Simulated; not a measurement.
ZrN

```yaml
crystal:
  lattice:
    - [4.60000, 0.00000, 0.00000]
    - [0.00000, 4.60000, 0.00000]
    - [0.00000, 0.00000, 4.60000]
  atoms:
    - { symbol: Zr, position: [0.50000, 0.00000, 0.00000] }
    - { symbol: Zr, position: [0.00000, 0.50000, 0.00000] }
    - { symbol: Zr, position: [0.00000, 0.00000, 0.50000] }
    - { symbol: Zr, position: [0.50000, 0.50000, 0.50000] }
    - { symbol: N, position: [0.00000, 0.00000, 0.00000] }
    - { symbol: N, position: [0.50000, 0.50000, 0.00000] }
    - { symbol: N, position: [0.50000, 0.00000, 0.50000] }
    - { symbol: N, position: [0.00000, 0.50000, 0.50000] }
```

Space group Fm-3m; computed pressure about −6 GPa in this cell.

The calculation used Kohn-Sham DFT of a periodic cell, HSE03, built-in PAW.

Core electrons are frozen (PAW), and the valence fields are smoothed inside the atomic spheres.

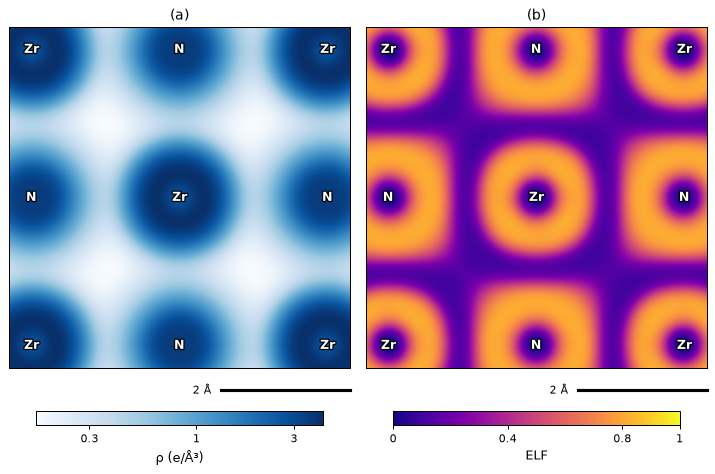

Figure 1. (a) valence electron density; (b) ELF on the (100) plane of the conventional cell.

### Describe what can be read from this map.

- Atoms in the plane: Zr and N.
- Zr–N (2.30 Å): ρ is about 0.45 e/Å³ halfway; the ELF peaks at about 0.80 in the valence shell of N, 0.7 Å from its nucleus, and drops to about 0.15 between the two atoms: no shared electron pair shows on this line.
- Between the atoms the lowest density in this plane is 0.16 e/Å³.
- The features right at Zr lie inside the PAW spheres, where the map follows smoothed inner orbitals and isn't to be read closely.

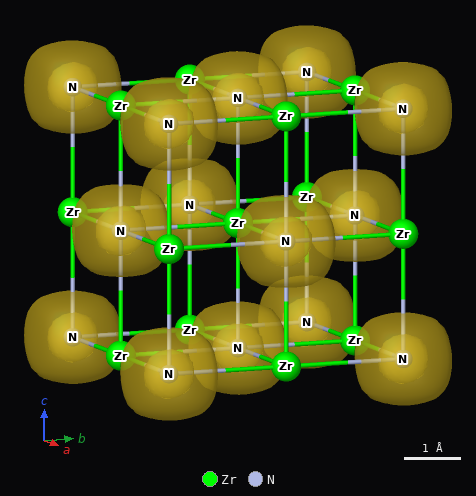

Figure 2. Isosurface of the electron localisation function at 0.7 (yellow), seen slightly off an axis. Only the valence region is drawn (cores and ρ < 0.01 e/Å³ removed). Sticks mark near contacts.

### What do the ELF domains correspond to?

The ELF exceeds this value in four regions wrapped around N (the valence shell of each), counted in one cell of 8 atoms. Regions shared between cells count once.

### Does the calculation make it a metal, or give it a gap?

It is gapless in this calculation (a metal or semimetal).

Cost: the HSE03 band structure behind this (2 atoms in its input) took 67 s of wall time on 2 threads of Intel Xeon Platinum 8375C (Ice Lake), with a peak memory of 0.72 GiB. Launch command: `dft run input.yaml --threads 2 --pin off --max-ram 5632MiB --backend cpu --events-out ev --progress --plain --runs-dir out`. The host was shared with other jobs. The program was a development build.
